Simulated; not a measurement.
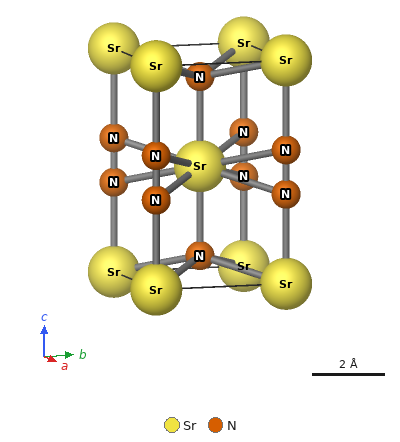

Figure 1. The structure as given in the input (ball-and-stick view of the cell 2 times as large as that of the calculation, set on its symmetry axes, seen slightly off an axis). Near neighbours in the crystal (not all of them lie inside the picture): Sr has 10 N at 2.52 to 2.77 Å; N has 1 N at 1.25 Å and 5 Sr at 2.52 to 2.77 Å.

# Single-point calculation, with input and output: SrN2

SrN2 (I4/mmm, 3 atoms in the cell), computed with DFT PBE, scalar-relativistic, plane waves, PAW, no spin polarisation.

The structure derives from a Materials Project entry.

**The input**
```yaml
crystal:
  lattice:
    - [-1.9055202593, 1.9055202593, 3.1450337593]
    - [1.9055202593, -1.9055202593, 3.1450337593]
    - [1.9055202593, 1.9055202593, -3.1450337593]
  atoms:
    - { symbol: Sr, position: [0.0, 0.0, 0.0] }
    - { symbol: "N", position: [0.59929214, 0.59929214, 0.0] }
    - { symbol: "N", position: [0.40070786, 0.40070786, 0.0] }
basis:
  ecutwfc: 420
kpoints:
  mp_grid: { grid: [6, 6, 6] }
hamiltonian:
  xc: pbe
scf:
  occupations: { method: gaussian, width: 0.1 }
output:
  forces: true
  stress: true
  eigenvalues: true
```

Run on 1 thread of Intel Xeon @ 2.50GHz (Skylake/Cascade Lake), 189 GiB of memory available, shared host.

Launched with:
```bash
dft run input.yaml --threads 1 --pin off --max-ram 2560MiB --backend cpu --events-out ev --progress --plain --runs-dir out
```

**Output**
```
Engine: dft, x86_64-unknown-linux-gnu
Pseudopotentials: kind: paw
Pseudopotential: Sr, paw, valence charge 10, recommended cutoff 420 eV (normal), Sr.paw
Pseudopotential: N, paw, valence charge 5, recommended cutoff 420 eV (normal), N.paw
Functional definition: PBE
  parameter kappa = 0.804
  parameter beta = 0.06672455060314922
  exchange = pbe_x(kappa = kappa, mu = beta*pi^2/3)
  correlation = pbe_c(beta = beta)
Crystal: 3 atoms, lattice volume = 45.679 Å³
Basis set: ecut = 420 eV, 895 PW (Γ), exchange–correlation on 60×60×60 points (8 copies of the dense FFT grid, shifted against one another)
Bands: 14, of which v1, the nominal top of the filled ones, is band 10 counted from 1 (9 counted from 0)
Symmetry: 16 space group operations
Space group: I4/mmm (ITA 139), of the structure as read, at distance tolerance 3.6e-5 Å
k-points: 30 of 216
Non-local potential: Sr, projectors of the file, l = 0: 3, l = 1: 2, l = 2: 2
Non-local potential: N, projectors of the file, l = 0: 2, l = 1: 2, l = 2: 1
PAW form: soft (Blöchl's): semilocal exchange-correlation on the pseudo side does not see the compensation charge
PAW one-centre angular grid: Sr, 110 points (default); XC on 64 Gauss nodes
PAW one-centre angular grid: N, 110 points (default); XC on 64 Gauss nodes
Initial density: superposition of atomic densities (neutral atoms: chi_scale 0, normalization atom), corrected by the library's trained network
Initial wavefunctions: pseudopotential atomic-orbital guess
Functional: x = pbe(κ = 0.804, μ = 0.2195149727645171), c = pbe(β = 0.06672455060314922)
SCF iter   1: F=—  HF=-4313.679171 eV  |F-HF|=—  |Δ(HF+E_count)|=         —  Δρ=1.76e-3  dr2=5.98e-4  ethr=1.77e-3  ⟨swp⟩=6.3  Hψ=2882  notcnv=0
preconditioner: auto → Kerker (q_TF=auto, 2.377 Å⁻¹)  [metal: Δε(μ)=0.132 eV  Ē_g=15.350 eV  σ=0.100 eV  W_gap=0.48  n_scr=14 (ndim 8)  ℏωp=23.3 eV  f_vac=0.000  D(μ)=1.72/eV (n_scr^D=14)]
SCF iter   2: F=—  HF=-4313.682037 eV  |F-HF|=—  |Δ(HF+E_count)|=   2.87e-3  Δρ=1.12e-3  dr2=4.30e-4  ethr=2.99e-6  ⟨swp⟩=3.0  Hψ=1054  notcnv=0
SCF iter   3: F=—  HF=-4313.682680 eV  |F-HF|=—  |Δ(HF+E_count)|=   6.43e-4  Δρ=6.66e-4  dr2=1.76e-4  ethr=2.15e-6  ⟨swp⟩=2.6  Hψ=699  notcnv=0
SCF iter   4: F=—  HF=-4313.682633 eV  |F-HF|=—  |Δ(HF+E_count)|=   4.66e-5  Δρ=2.01e-4  dr2=1.49e-5  ethr=8.82e-7  ⟨swp⟩=2.0  Hψ=537  notcnv=0
SCF iter   5: F=—  HF=-4313.682650 eV  |F-HF|=—  |Δ(HF+E_count)|=   1.70e-5  Δρ=3.03e-5  dr2=4.05e-7  ethr=7.47e-8  ⟨swp⟩=2.5  Hψ=637  notcnv=0
SCF iter   6: F=-4313.682650 eV  HF=-4313.682650 eV  |F-HF|=1.71e-8  |Δ(HF+E_count)|=   2.60e-7  Δρ=7.23e-6  dr2=2.77e-8  ethr=5.00e-10  ⟨swp⟩=7.1  Hψ=2256  notcnv=0
SCF 1 converged in 6 iterations: F = -4313.682650 eV  dr2 = 2.77e-8
  greatest PAW one-centre occupation: 0.986 electrons in one spin orbital (limit 2), on the Sr atom at site 0 (counted from 0), in its partial waves of l = 0
SCF converged after 6 iterations
Free energy (F): -4313.682650 eV
Harris-Foulkes:  -4313.682650 eV  (|F-HF|=1.71e-8)
Internal energy: -4313.674027 eV  (E = F + TS)
E sigma→0 (E₀):  -4313.678338 eV
Entropy (-TS):   -0.008624 eV (-2.875 meV/atom)
Fermi energy:    9.717872 eV
--- Per-component energies (eV) ---
  E_band       = -88.347514
  E_kinetic    = 505.745934
  E_local      = -1030.647019  (includes V_loc(G=0)·N_el)
  E_nonlocal   = 294.296894
  E_hartree    = 267.302063
  E_xc         = -293.126235
  E_vxc        = -314.211444  (∫ρ·V_xc dr)
  E_paw        = -2948.569129  (= ΣΔE_a)
  E_vpaw       = -78.134965  (= ΣTr[D̂ρ^β])
  E_aug_tail   = 0.000196  (compensation charges beyond the density's cutoff)
  E_ewald      = -1108.676732
  E_smearing   = -0.008624  (= −TS)
  E_closure    = 0.000000  (closes the sum)
  Σ components = -4313.682650   (vs F -4313.682650, Δ=0.00e0)
--- Forces (eV/Å), atoms counted from 1 ---
  atom   1  Sr     0.00000000     0.00000000    -0.00000000
  atom   2  N      0.00000000    -0.00000000     0.06029573
  atom   3  N      0.00000000    -0.00000000    -0.06029573
  max |Σ_I F_I| component: 5.20e-18 eV/Å
--- Stress (GPa, compression-positive) ---
        1.296450      -0.000000       0.000000
       -0.000000       1.296450       0.000000
        0.000000       0.000000       0.552245
  P = ⅓ Tr σ = 1.0484 GPa (10.484 kbar)
--- Band table (eV; the first three rows and the last of 30) ---
  k-point 0: bands = ["-25.6855", "-12.1841", "-7.6730", "-7.6730", "-7.5208", "-0.4278", "2.1096", "3.4552", "3.4552", "8.6564", "8.6564", "11.8205", "12.0795", "14.4349"]
  k-point 1: bands = ["-25.6651", "-12.2610", "-7.7519", "-7.5784", "-7.5719", "-0.4880", "2.1242", "3.0275", "3.4015", "8.1611", "9.4012", "12.8425", "13.0060", "15.4665"]
  k-point 2: bands = ["-25.6262", "-12.2483", "-7.9079", "-7.8395", "-7.6811", "-0.5200", "2.4151", "3.0260", "3.3747", "7.3621", "10.5047", "14.2384", "15.2604", "15.3658"]
  k-point 29: bands = ["-25.6412", "-12.1307", "-8.1869", "-7.7977", "-7.7977", "-0.6585", "3.2289", "3.2289", "3.6882", "10.2702", "10.8977", "10.8977", "13.5314", "15.2494"]
```

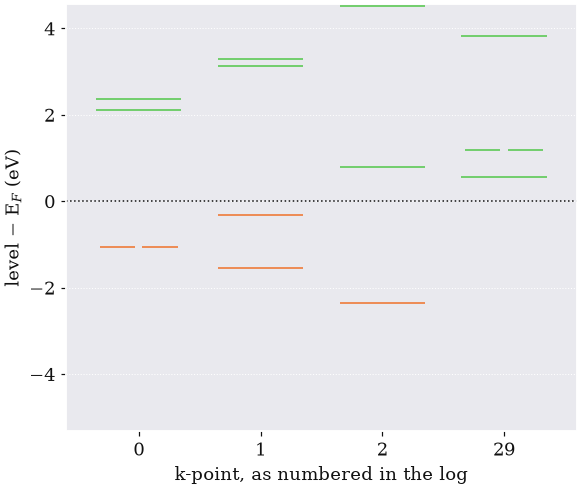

Figure 2. Kohn–Sham levels near the Fermi level (dotted) at the few k-points that the log prints; levels within 0.02 eV of each other stand side by side. The system is metallic on the full mesh.

**Results in brief**

```json
{"quantity": "outcome", "value": "converged"}
{"quantity": "space group (tolerance 0.01 Å)", "value": "I4/mmm (139)"}
{"quantity": "electrons treated", "value": "20"}
{"quantity": "free energy", "value": "−4313.6827 eV"}
{"quantity": "Fermi energy", "value": "9.718 eV"}
{"quantity": "gap on the k-point mesh", "value": "none (metallic)"}
{"quantity": "pressure", "value": "1.05 GPa"}
{"quantity": "largest force (length of the vector)", "value": "0.060 eV/Å"}
{"quantity": "wall time", "value": "3.1 s"}
{"quantity": "peak memory", "value": "0.32 GiB"}
```
